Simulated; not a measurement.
System LiZnSb (space group P6_3mc, No. 186); source of the atomic positions: coordinates from a relaxation with DFT PBEsol, scalar-relativistic, plane waves, PAW.

```cif
data_structure
_symmetry_space_group_name_H-M 'P6_3mc'
_symmetry_Int_Tables_number 186
_cell_length_a 4.3910
_cell_length_b 4.3910
_cell_length_c 7.1022
_cell_angle_alpha 90.000
_cell_angle_beta 90.000
_cell_angle_gamma 120.000
_cell_volume 118.59
loop_
_atom_site_label
_atom_site_type_symbol
_atom_site_symmetry_multiplicity
_atom_site_Wyckoff_symbol
_atom_site_fract_x
_atom_site_fract_y
_atom_site_fract_z
_atom_site_occupancy
Li1 Li 2 a 0.00000 0.00000 0.17503 1
Zn1 Zn 2 b 0.66667 0.33333 0.51135 1
Sb1 Sb 2 b 0.33333 0.66667 0.39461 1
```

Bonds are taken as Sb–Zn below 3.1 Å; Li is left out of the net, as the electropositive filling of the structure; no other contact counts. Simplification: prune 0- and 1-connected atoms, fold 2-connected ones into links.

Derive the underlying net.

The result is a uninodal 4-connected, three-periodic net: Zn and Sb are 4-connected nodes. It is the lon net, known from lonsdaleite, wurtzite and tridymite. It is a single net, without interpenetration.

```json
{"node": "Zn and Sb", "links": "4", "point symbol": "6⁶", "coordination sequence": "4 12 25 44 67 96 130 170 214 264"}
```

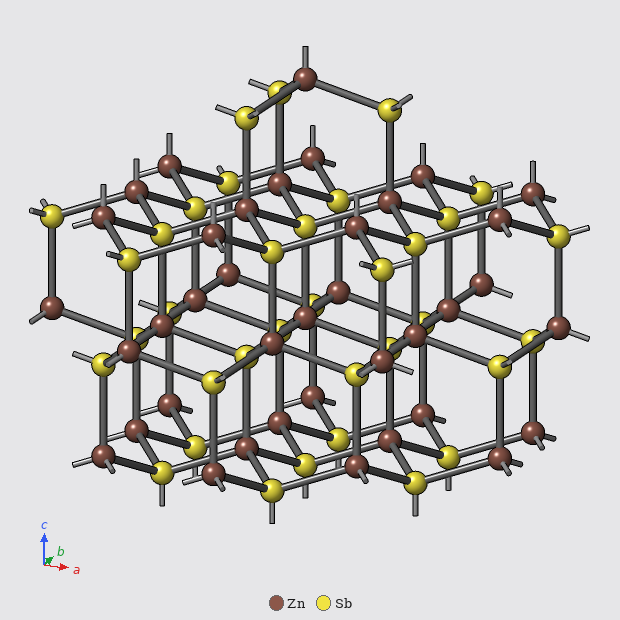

Nodes are coloured by element. Edges to nodes outside the piece are drawn as stubs.

The PBEsol cell relaxation behind this (6 atoms in its input) took 18 s of wall time on 2 threads (processor not recorded). The program was a development build.
